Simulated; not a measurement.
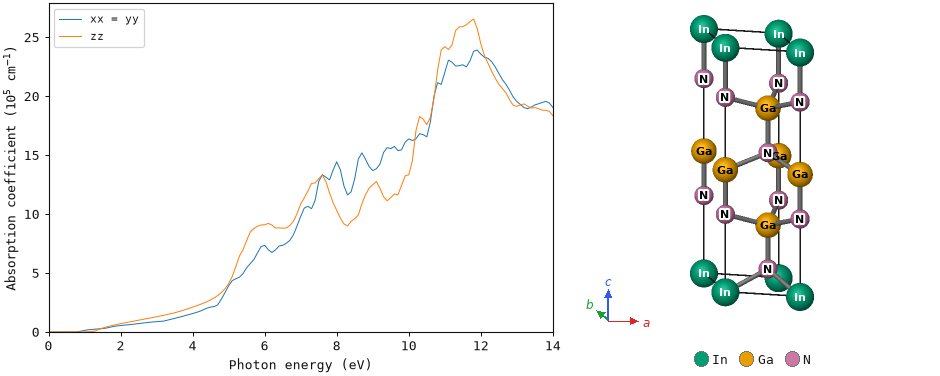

Optical absorption coefficient from interband transitions, 18×18×4 mesh, 0.1 eV broadening. The structure is drawn too. System: InGa₃N₄, space group P3m1 (No. 156), 8 atoms in the cell. Computed with an electronic-structure code: DFT LDA, scalar-relativistic, plane waves, PAW, no spin polarisation, 12×12×4 k mesh, 420 eV cutoff.

The smallest direct gap is 0.85 eV; the absorption coefficient reaches a twentieth of its peak at about 3.5 eV, so absorption builds up slowly above the gap. The most prominent peaks of the absorption coefficient (xx = yy) lie at 8.0 eV (14) and 11.9 eV (24), heights in 10⁵ cm⁻¹. For zz they lie at 7.6 eV (13) and 11.8 eV (27). Two diagonal components agree and the third differs: the response is uniaxial. It absorbs visible light at this level: direct transitions start below the visible range, in the infrared (semilocal gaps are too small, so the true onset lies higher).

Independent particles: no excitons or local fields.

The LDA single point behind this (8 atoms in its input) took 6.5 min (wall time) on 4 threads of Intel Xeon at 2.5 GHz (Skylake/Cascade Lake), with a peak memory of 3.2 GiB. The host was shared with other jobs. The program was a development build.
